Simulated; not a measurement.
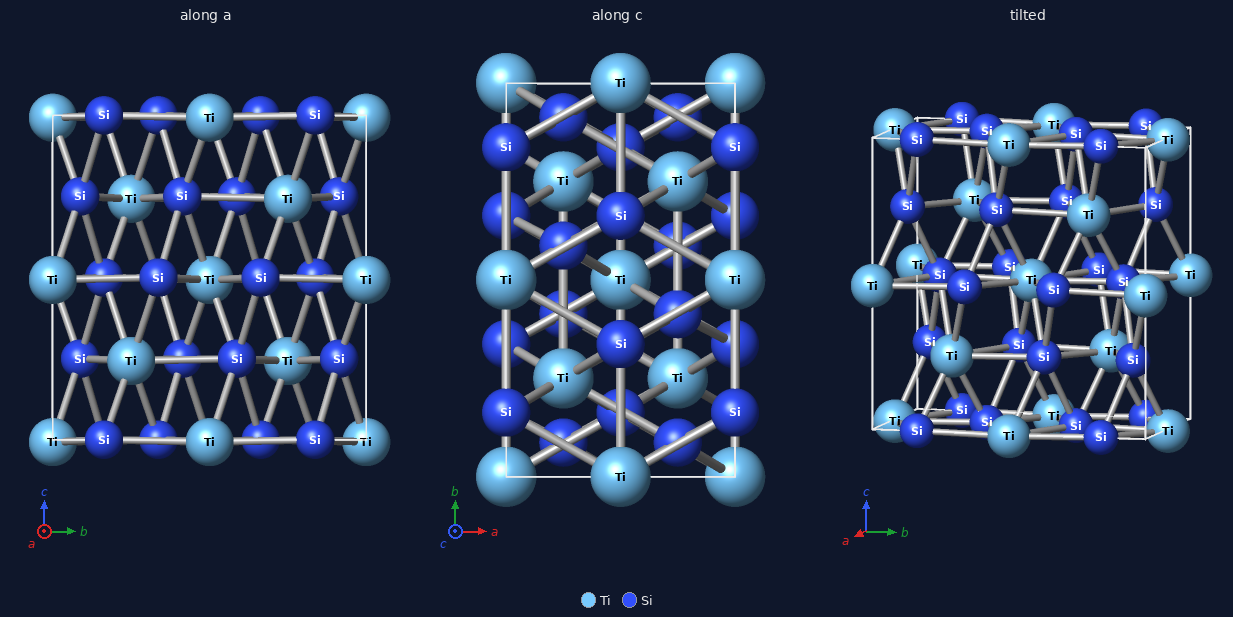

The image is a ball-and-stick drawing of a crystal, viewed along the a axis, along the c axis and slightly off an axis. Lines trace the edges of the conventional unit cell.

Summary of the structure:

- Formula: TiSi$_{2}$.
- The atoms follow space group Fdd2 (No. 43); the Bravais lattice is face-centred orthorhombic.
- The cell comprises 8 formula units: 8 Ti, 16 Si.
- Taking every contact within bonding distance, one finds Ti 10 and Si 7. Some metal-metal contacts may not be counted.

Its origin is a structure as deposited in the Crystallography Open Database. The cell was then strained or its atoms displaced on purpose. It was run through an electronic-structure code as a DFT input.

At this level of theory the cell isn't at rest (forces up to 0.8 eV/Å), so its distances can differ from those at equilibrium, the more so the softer the solid.

Time and hardware: the PBE single point behind this (6 atoms in its input) needed 26 s of wall time on one thread of AMD EPYC 9R45 (Zen 5), with a peak memory of 0.98 GiB. The host was shared, so the time is rough. The program was a development build.
